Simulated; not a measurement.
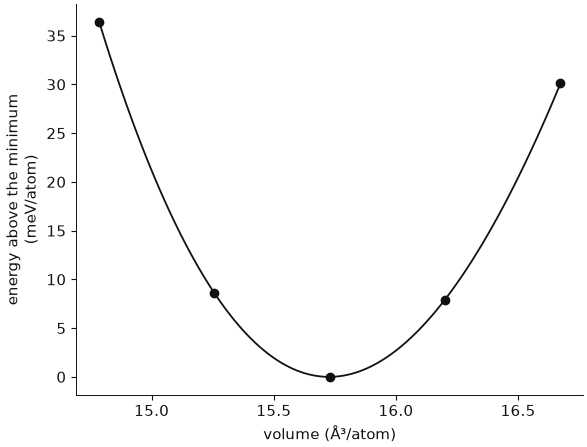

The picture above shows the energy above the minimum against volume.

Method: third-order Birch-Murnaghan fit to density functional energies at scaled volumes of the given relaxed cell, shape and atoms relaxed at each volume (as far as symmetry leaves them free); energies count from the fitted minimum; plane waves with PAW datasets, Γ-centred k mesh. Level: PBEsol, no spin polarisation.

> For which of these solids was it computed?
A. Si₂Ni, Fm-3m (No. 225)
B. Zr₂N, P4_2/mnm (No. 136)
C. Au, I4/mmm (No. 139)

B, Zr₂N: energy above the minimum from 0.0 meV/atom to 36.4 meV/atom, V0 15.73 Å³/atom, B0 187 GPa. The others give: Si₂Ni, energy above the minimum from 0.0 meV/atom to 26.0 meV/atom, V0 13.06 Å³/atom, B0 158 GPa; Au, energy above the minimum from 0.0 meV/atom to 178.3 meV/atom, V0 17.02 Å³/atom, B0 175 GPa.

For Au, limits of the calculation: structure snapped to symmetry.

For Si₂Ni, limits of the calculation: no spin polarisation, a magnetic state may lie lower.

Cost: 18 of the runs behind this (inputs of 2 to 6 atoms) took 4.2 s to 5.8 min of wall time each (median 50 s), on 1 to 2 threads of various Arm Neoverse and Intel Xeon processors. The hosts were shared with other jobs. The program was a development build.
